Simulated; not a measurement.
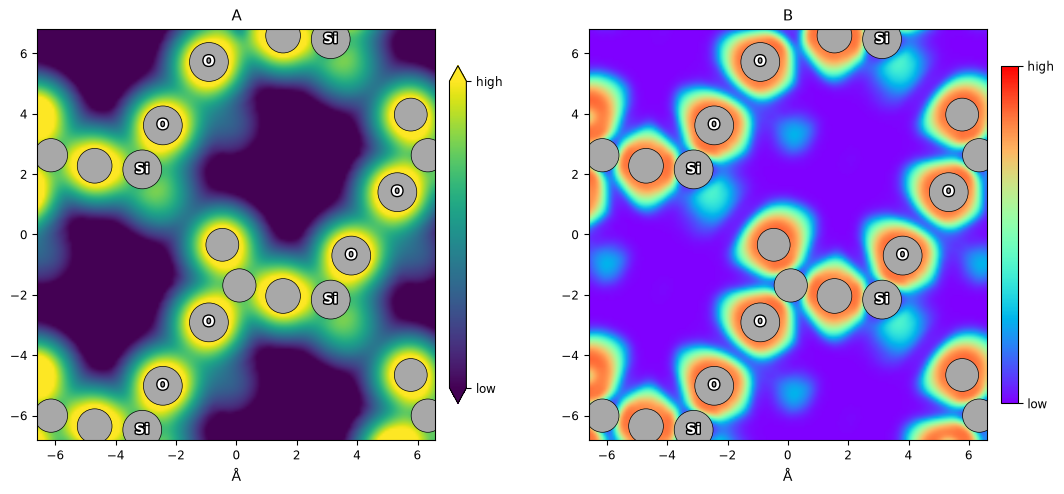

SiO2: 2 fields on the (101) plane of the conventional cell, with unlabelled colour scales. Grey discs cover the atomic cores.

Space group R-3; a cell that goes back to a database of computed crystals (as listed there, or changed since), not necessarily the ambient phase; not relaxed (largest force 0.3 eV/Å); computed pressure about 4 GPa in this cell.

Theory: DFT, PBE, plane-wave PAW, default files, scalar-relativistic.

### Which field does each panel show? The fields are: electron localisation function and valence pseudo-density.

Panel A: valence pseudo-density. Panel B: electron localisation function. From the grid: Si–O (1.61 Å): ρ at the midpoint is about 1.2 e/Å³; the ELF peaks at about 0.85 between the atoms; a shared but strongly polarised pair.

Timing: the run behind this (18 atoms in its input) took 13 s of wall time on one thread of Intel Xeon 6975P-C (Granite Rapids). The host was shared, and the program was a development build.
